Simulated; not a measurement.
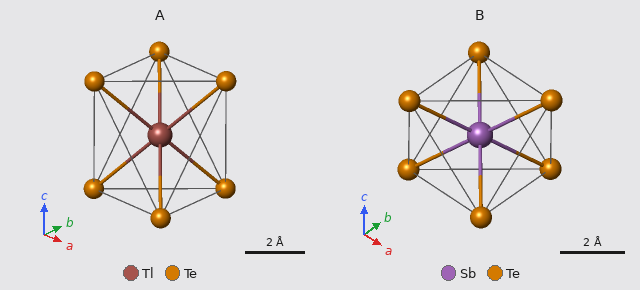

Coordination polyhedra in TlSbTe₂ (R-3m). The shape measure S (0 to 100) is the computed least-squares distance from an ideal polyhedron; S = 0 means ideal. Source: the geometry relaxed with DFT, r2SCAN, plane waves, PAW.

Question: Name each polyhedron.

Answer: A. TlTe6: a slightly distorted octahedron (coordination number 6, S = 0.95; next best trigonal prism, S = 14.7); mean bond 3.41 Å.
B. SbTe6: an essentially ideal octahedron (coordination number 6, S = 0.08; next best trigonal prism, S = 16.5); mean bond 3.10 Å.

The r2SCAN relaxation behind this (4 atoms in its input) needed 31 s of wall time on 2 threads of Intel Xeon Platinum 8488C (Sapphire Rapids). The host was shared, so the time is rough. The program was a development build.
